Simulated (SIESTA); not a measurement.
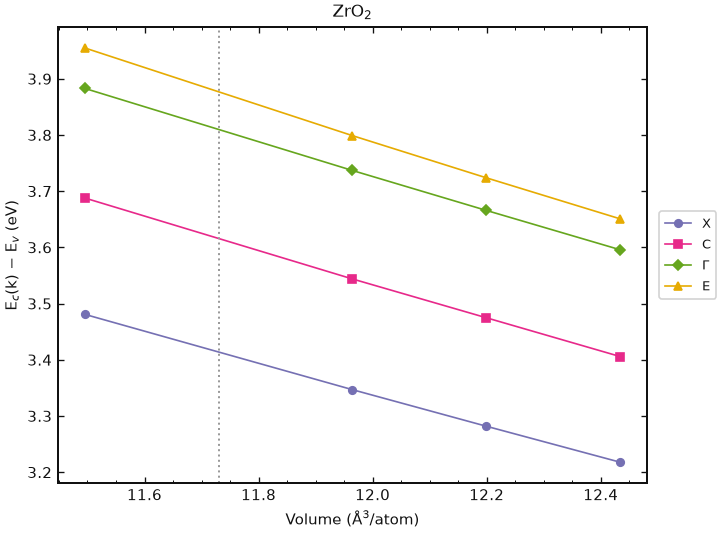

Lowest conduction level at each named k point, counted from the valence-band top at Γ. In reduced coordinates of the cell that was run, X is (−0.5, 0, 0), C is (−0.5, 0, 0.5) and E is (−0.5, 0.5, 0.5). One run is left out (dotted line).

System: monoclinic ZrO2, space group P2_1/c (No. 14), 12 atoms in the cell. The cell is scaled at fixed shape and fractional positions. At 11.96 Å³/atom, a = 5.18 Å, b = 5.24 Å, c = 5.36 Å, α = 90.00°, β = 99.16°, γ = 90.00°. Computed with SIESTA: AM05, PseudoDojo 0.4 standard (PBEsol files), no spin polarisation, no spin-orbit coupling, 4×4×4 k mesh.

| volume | X (eV) | C (eV) | Γ (eV) | E (eV) |
| --- | --- | --- | --- | --- |
| 11.50 Å³/atom | 3.48 | 3.69 | 3.88 | 3.95 |
| 11.96 Å³/atom | 3.35 | 3.54 | 3.74 | 3.80 |
| 12.20 Å³/atom | 3.28 | 3.47 | 3.67 | 3.72 |
| 12.43 Å³/atom | 3.22 | 3.41 | 3.60 | 3.65 |

Q: What does the missing run, at 11.73 Å³/atom, give?

A: Fits through the other points against the logarithm of the volume give 3.41 eV at X, 3.62 eV at C, 3.81 eV at Γ and 3.88 eV at E (straight lines). The run itself gives 3.41, 3.62, 3.81 and 3.88 eV, within 0.01 eV of the estimates.

The potentials were made for another functional. The basis of atomic orbitals isn't converged, which shifts gaps and empty levels. LDA, GGA and most meta-GGA functionals understate gaps.

Cost: 5 timed runs behind this (AM05 single point; inputs of 12 atoms) took 2.9 to 3.2 min of wall time each (median 3 min), on one thread of Intel Xeon 6975P-C (Granite Rapids). Launch command of the longest: `siesta < ZrO2.fdf > ZrO2.out 2>&1`. The hosts were shared, so the times are rough.
